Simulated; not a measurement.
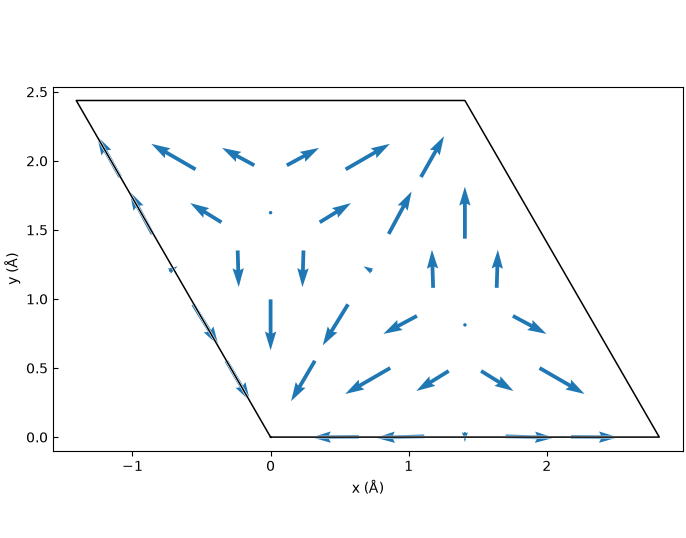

H on an Al(001) slab cut from the P6_3/mmc phase, its upper half relaxed before the scan (36 atoms of substrate and one adsorbate in a 2 × 2 cell). 
- H is moved over the surface cell at a fixed height above a rigid substrate; the origin of the map has the adsorbate above Al33; the height is held at 2.50 Å.
- Places are given modulo a cell vector. The map is drawn in real space over the plane of the surface.
- The grid has 6 × 6 points; 10 points were computed and 26 follow by symmetry.
- Places are given in fractions of the 1 × 1 surface cell.
- The runs have no spin polarisation, so an open-shell adsorbate far from the surface lies too high. At a fixed height the lowest place need not be the adsorption site.
- All numbers below come from an electronic-structure code, DFT PBE+D3(BJ), scalar-relativistic, plane waves, PAW. Settings: cutoff 420 eV, k-mesh 6×6×1, gaussian smearing 0.1 eV, no spin polarisation.

In the figure: arrows along the force (downhill), their lengths compressed, the outline of one cell of the plane.

> The arrows alone are given. Where is the energy lowest?

The arrows converge at the top site over a surface Al atom, (0/6, 0/6) of the cell vectors (read from the interpolated surface).

The energy map of the same scan:

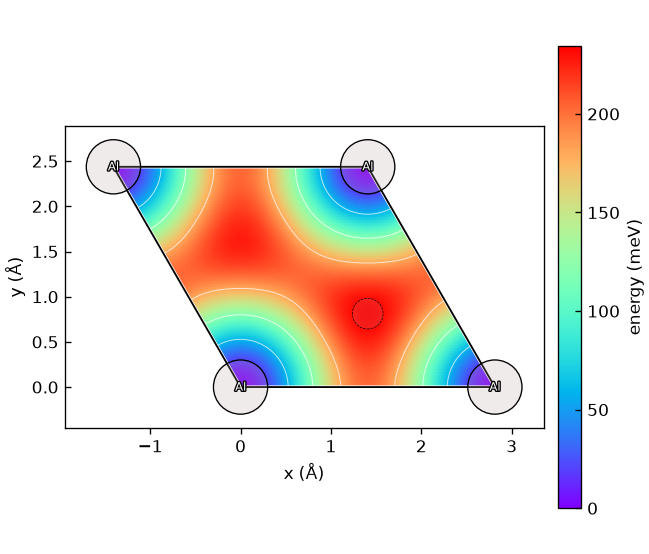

Energies are in meV, from the lowest grid point; between grid points the surface is interpolated.

PAW datasets: the set soft_1.

Cost: the run behind this (37 atoms in its input) took 9.9 min (wall time) on 2 threads of Intel Xeon Platinum 8488C (Sapphire Rapids). Command: `dft run input.yaml --threads 2 --pin off --max-ram 6144MiB --backend cpu --events-out ev --progress --plain --runs-dir out`. The host was shared, so the time is rough. The program was a development build.
